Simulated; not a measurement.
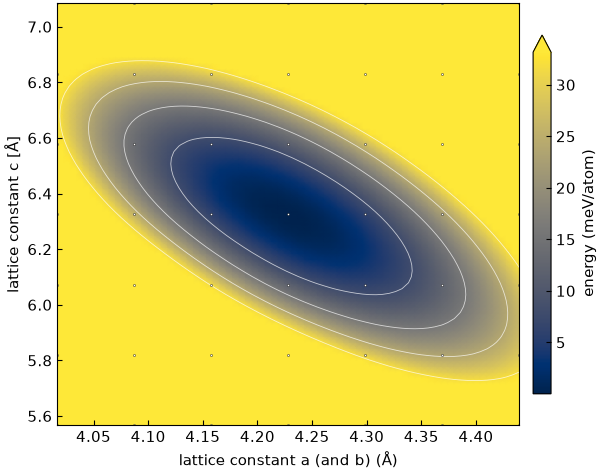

BiTeBr (P3m1, No. 156; 3 atoms in the cell). The energy is mapped over the lattice constants a and c of the conventional cell. First axis: lattice constant a (and b). Second axis: lattice constant c. Nothing is relaxed (fractional coordinates fixed). The grid has 7 × 7 points. Points are written as (first, second). Energies: meV/atom, counted from the lowest grid point. Method: DFT LDA, scalar-relativistic, plane waves, PAW. Settings: cutoff 420 eV, k-mesh 9×9×4 in the order of the run's cell vectors, gaussian smearing 0.05 eV, no spin polarisation.

The picture shows a smooth colour map with a few white contour lines, dots at the grid points, one colour for all values above the top of the scale. Between grid points the surface is interpolated.

Where is the minimum, and how stiff is the well along each coordinate?

The interpolated minimum is at lattice constant a (and b) ≈ 4.228 Å, lattice constant c ≈ 6.325 Å. The curvatures there are about 7.3 eV/Å² and 1.1 eV/Å², with a cross term of about 1.9 eV/Å² (per cell of 3 atoms). Round the minimum the valley is strongly tilted: raising lattice constant a (and b) shifts the best value of lattice constant c downwards (coupling k₁₂/√(k₁₁k₂₂) about 0.7).

The run behind this (3 atoms in its input) took 5.2 min of wall time on one thread of AMD EPYC 7R13 (Zen 3). Launch command: `dft run input.yaml --threads 1 --pin off --max-ram 2048MiB --backend cpu --events-out ev --progress --plain --runs-dir out`. The host was shared, so the time is rough. The program was a development build.
